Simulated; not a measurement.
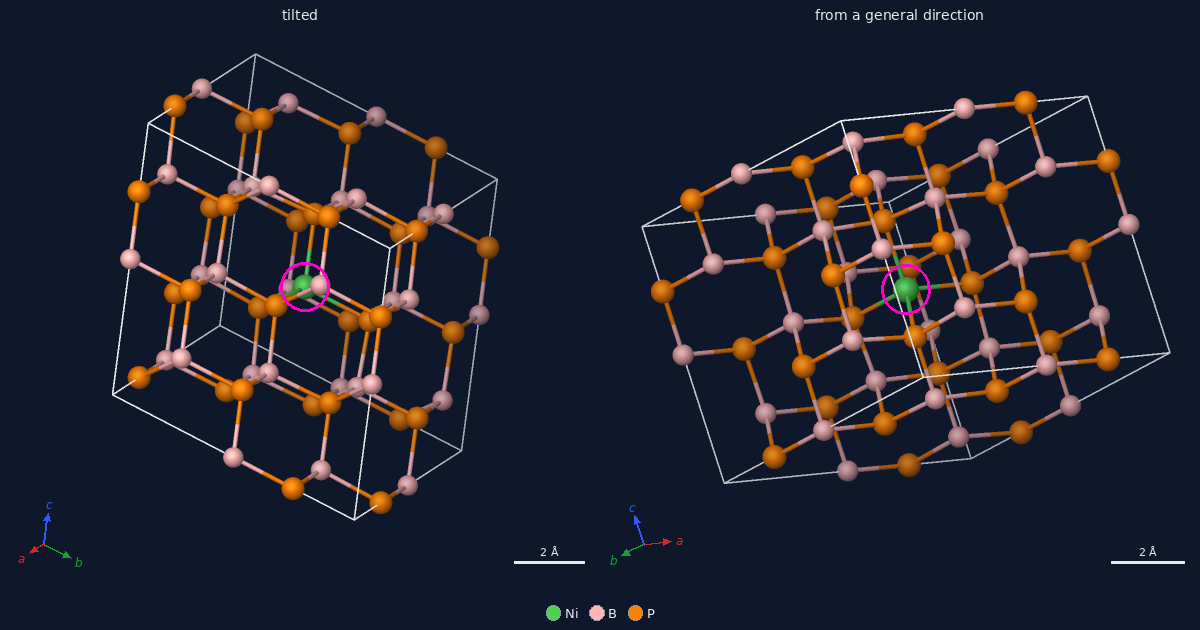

Ball-and-stick drawing of the structure, looking slightly off an axis and from a general direction. The lines enclose the supercell; boundary atoms appear with their images. The host is BP, in a cell of 32 sites, and the cell carries a charge of -1. A ring marks the defect's site.

Q: Spot the defect.

A: Nickel on a boron site (a substitutional impurity). It is bonded to four P in a tetrahedral arrangement at about 2.1 Å.

The calculation used an electronic-structure code, DFT PBE, scalar-relativistic, plane waves, PAW, with a 420 eV plane-wave basis, a 2×2×2 grid in reciprocal space, Gaussian smearing of 0.01 eV, collinear spins.

Q: Is there a net moment in the defective cell?

A: Yes, a net moment of 2.0 μB per cell in this solution.

The atoms were relaxed in the host's cell with DFT PBE, scalar-relativistic, plane waves, PAW.

Time and hardware: a run of the PBE relaxation behind this (32 atoms in its input) took 20 s of wall time on 4 threads of Arm Neoverse V1, with a peak memory of 1.1 GiB. The machine was shared with other jobs. The program was a development build.
